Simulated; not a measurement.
## SnP: single-point calculation

- system: SnP (I4mm, 2 atoms in the cell)
- method: DFT PBE, scalar-relativistic, plane waves, PAW, no spin polarisation

The structure derives from an entry of the Crystallography Open Database. Figures and captions count atoms from 1; the log counts them from 0 in places.

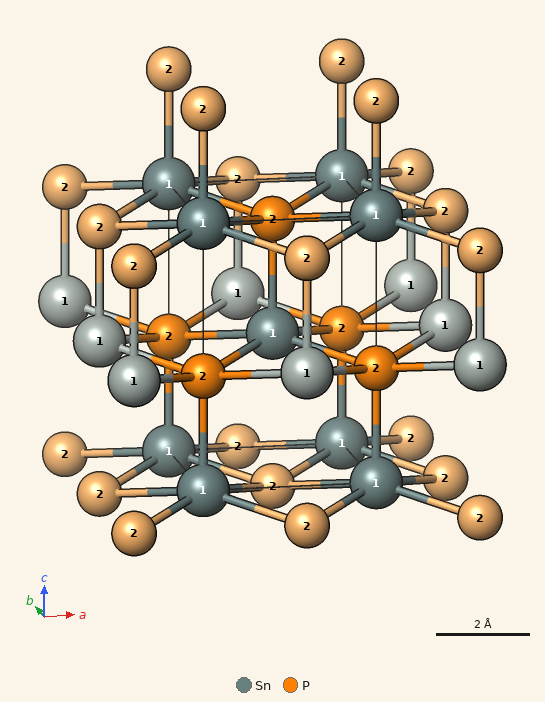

Fig. 1: The structure (ball-and-stick view of the cell 2 times as large as that of the calculation, set on its symmetry axes, seen slightly off an axis; neighbours outside the cell are drawn fainter; atoms are numbered from 1 in the order of the input). An atom can appear more than once, as a periodic image. Near neighbours in the periodic cell (some may lie outside the picture): Sn has 5 P at 2.55 to 2.74 Å; P has 5 Sn at 2.55 to 2.74 Å.

The input:
```yaml
crystal:
  lattice:
    - [-1.915500487, 1.915500487, 2.9815007581]
    - [1.915500487, -1.915500487, 2.9815007581]
    - [1.915500487, 1.915500487, -2.9815007581]
  atoms:
    - { symbol: Sn, position: [0.0, 0.0, 0.0] }
    - { symbol: P, position: [0.428, 0.428, 0.0] }
basis:
  ecutwfc: 420
  ecutrho_ratio: 4
kpoints:
  mp_grid: { grid: [8, 8, 8] }
hamiltonian:
  xc: pbe
scf:
  occupations: { method: gaussian, width: 0.05 }
output:
  forces: true
  stress: true
  eigenvalues: true
```

Launched with:
```bash
dft run input.yaml --threads 4 --pin off --max-ram 8192MiB --backend cpu --events-out ev --progress --plain --runs-dir out
```

The program's output:
```
Engine: dft, aarch64-unknown-linux-gnu
Pseudopotentials: kind: paw
Pseudopotential: Sn, paw, valence charge 14, recommended cutoff 420 eV (normal), Sn.paw
Pseudopotential: P, paw, valence charge 5, recommended cutoff 420 eV (normal), P.paw
Functional definition: PBE
  parameter kappa = 0.804
  parameter beta = 0.06672455060314922
  exchange = pbe_x(kappa = kappa, mu = beta*pi^2/3)
  correlation = pbe_c(beta = beta)
Crystal: 2 atoms, lattice volume = 43.758 Å³
Basis set: ecut = 420 eV, 869 PW (Γ), exchange–correlation on 54×54×54 points (8 copies of the dense FFT grid, shifted against one another)
Bands: 14, of which v1, the nominal top of the filled ones, is band 10 counted from 1 (9 counted from 0)
Symmetry: 8 space group operations
Space group: I4mm (ITA 107), of the structure as read, at distance tolerance 3.5e-5 Å
k-points: 59 of 512 (time reversal used)
Non-local potential: Sn, projectors of the file, l = 0: 2, l = 1: 2, l = 2: 2, l = 3: 2
Non-local potential: P, projectors of the file, l = 0: 2, l = 1: 2, l = 2: 2
PAW form: soft (Blöchl's): semilocal exchange-correlation on the pseudo side does not see the compensation charge
PAW one-centre angular grid: Sn, 590 points (default); XC on 64 Gauss nodes
PAW one-centre angular grid: P, 110 points (default); XC on 64 Gauss nodes
Initial density: superposition of atomic densities (neutral atoms: chi_scale 0, normalization atom), corrected by the library's trained network
Initial wavefunctions: pseudopotential atomic-orbital guess
Functional: x = pbe(κ = 0.804, μ = 0.2195149727645171), c = pbe(β = 0.06672455060314922)
SCF iter   1: F=—  HF=-6779.892662 eV  |F-HF|=—  |Δ(HF+E_count)|=         —  Δρ=1.63e-3  dr2=7.51e-4  ethr=1.77e-3  ⟨swp⟩=6.4  Hψ=5319  notcnv=0
preconditioner: auto → none  [insulator: Δε(μ)=0.059 eV  Ē_g=18.429 eV  σ=0.050 eV  W_gap=0.52  n_scr=14 (ndim 8)  ℏωp=24.5 eV  f_vac=0.000  D(μ)=0.76/eV (n_scr^D=0)  ε∞_Penn≈2.8]
SCF iter   2: F=—  HF=-6779.892160 eV  |F-HF|=—  |Δ(HF+E_count)|=   5.02e-4  Δρ=8.16e-4  dr2=1.91e-4  ethr=3.95e-6  ⟨swp⟩=2.6  Hψ=1995  notcnv=0  defer=7
SCF iter   3: F=—  HF=-6779.892143 eV  |F-HF|=—  |Δ(HF+E_count)|=   1.74e-5  Δρ=3.55e-4  dr2=3.31e-5  ethr=1.00e-6  ⟨swp⟩=2.2  Hψ=1319  notcnv=0  defer=7
SCF iter   4: F=—  HF=-6779.892161 eV  |F-HF|=—  |Δ(HF+E_count)|=   1.85e-5  Δρ=1.75e-4  dr2=7.17e-6  ethr=1.74e-7  ⟨swp⟩=2.8  Hψ=1384  notcnv=0  defer=7
SCF iter   5: F=—  HF=-6779.892165 eV  |F-HF|=—  |Δ(HF+E_count)|=   3.89e-6  Δρ=9.24e-5  dr2=2.13e-6  ethr=3.77e-8  ⟨swp⟩=2.2  Hψ=1063  notcnv=0  defer=7
SCF iter   6: F=-6779.892165 eV  HF=-6779.892165 eV  |F-HF|=5.72e-9  |Δ(HF+E_count)|=   6.40e-7  Δρ=8.33e-6  dr2=2.70e-8  ethr=5.26e-10  ⟨swp⟩=6.5  Hψ=4885  notcnv=0
SCF 1 converged in 6 iterations: F = -6779.892165 eV  dr2 = 2.70e-8
  greatest PAW one-centre occupation: 0.992 electrons in one spin orbital (limit 2), on the Sn atom at site 0 (counted from 0), in its partial waves of l = 2
```

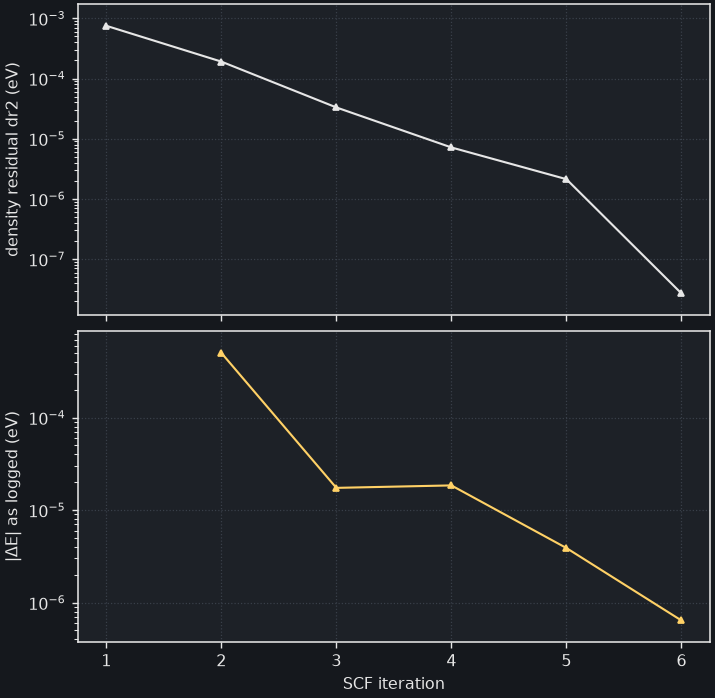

Fig. 2: Convergence of the self-consistent field: density residual dr2 and size of the energy change against the SCF iteration. The residual falls at every step.

```
SCF converged after 6 iterations
Free energy (F): -6779.892165 eV
Harris-Foulkes:  -6779.892165 eV  (|F-HF|=5.72e-9)
Internal energy: -6779.891205 eV  (E = F + TS)
E sigma→0 (E₀):  -6779.891685 eV
Entropy (-TS):   -0.000959 eV (-0.480 meV/atom)
Fermi energy:    10.210884 eV
--- Per-component energies (eV) ---
  E_band       = -73.679791
  E_kinetic    = 257.147726
  E_local      = -980.141449  (includes V_loc(G=0)·N_el)
  E_nonlocal   = 2.060813
  E_hartree    = 584.259954
  E_xc         = -444.007878
  E_vxc        = -156.883747  (∫ρ·V_xc dr)
  E_paw        = -4706.729384  (= ΣΔE_a)
  E_vpaw       = -364.380099  (= ΣTr[D̂ρ^β])
  E_aug_tail   = 0.000003  (compensation charges beyond the density's cutoff)
  E_ewald      = -1492.480991
  E_smearing   = -0.000959  (= −TS)
  E_closure    = 0.000000  (closes the sum)
  Σ components = -6779.892165   (vs F -6779.892165, Δ=0.00e0)
--- Forces (eV/Å), atoms counted from 1 ---
  atom   1  Sn    -0.00000000    -0.00000000    -0.33622911
  atom   2  P      0.00000000     0.00000000     0.33627478
  max |Σ_I F_I| component: 4.57e-5 eV/Å
--- Stress (GPa, compression-positive) ---
        2.177469      -0.000000       0.000000
       -0.000000       2.177469      -0.000000
        0.000000      -0.000000       6.446441
  P = ⅓ Tr σ = 3.6005 GPa (36.005 kbar)
--- Band table (eV; the first three rows and the last of 59) ---
  k-point 0: bands = ["-11.5227", "-11.5147", "-11.5031", "-11.4897", "-11.4897", "-3.1520", "8.2585", "8.6034", "8.6034", "8.9389", "14.2527", "14.6894", "14.6894", "15.3446"]
  k-point 1: bands = ["-11.5208", "-11.5084", "-11.5057", "-11.4926", "-11.4851", "-2.8677", "6.3619", "8.1026", "8.4577", "10.9181", "13.4821", "13.9408", "14.4894", "16.0024"]
  k-point 2: bands = ["-11.5341", "-11.5065", "-11.5003", "-11.4831", "-11.4741", "-2.0341", "4.9221", "7.1507", "7.4154", "9.8008", "12.8704", "14.3001", "15.0639", "17.1178"]
  k-point 58: bands = ["-11.5645", "-11.5273", "-11.4914", "-11.4538", "-11.4538", "-0.6402", "2.8339", "6.7145", "6.8434", "6.8434", "12.8436", "18.1186", "18.1186", "18.2608"]
```

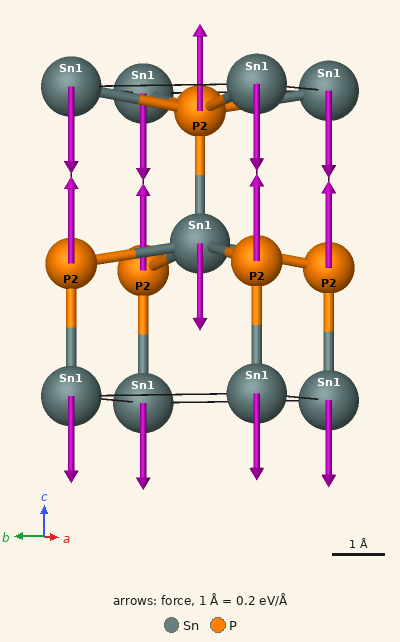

Fig. 3: Forces on the atoms as pink arrows (ball-and-stick view of the cell 2 times as large as that of the calculation, set on its symmetry axes, seen at an oblique angle; atoms are numbered from 1 in the order of the input). The largest act on P2 (0.34 eV/Å); Sn1 (0.34 eV/Å). The geometry is not a stationary point of this energy.

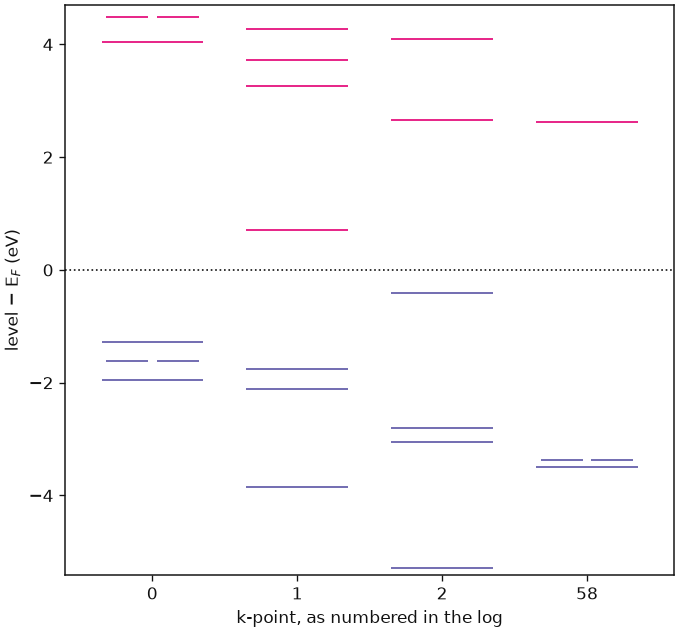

Fig. 4: Kohn–Sham levels near the Fermi level (dotted) at the few k-points that the log prints; levels within 0.02 eV of each other stand side by side. The system is metallic on the full mesh.

Key numbers:

- outcome: converged
- space group (tolerance 0.01 Å): I4mm (107)
- electrons treated: 19
- free energy: −6779.8922 eV
- Fermi energy: 10.211 eV
- gap on the k-point mesh: none (metallic)
- pressure: 3.60 GPa
- largest force (length of the vector): 0.336 eV/Å
- hardware: 4 threads of Arm Neoverse V2, 24 GiB of memory available, shared host
- wall time: 0.87 s (CPU time 3.1 s)
- peak memory: 0.31 GiB
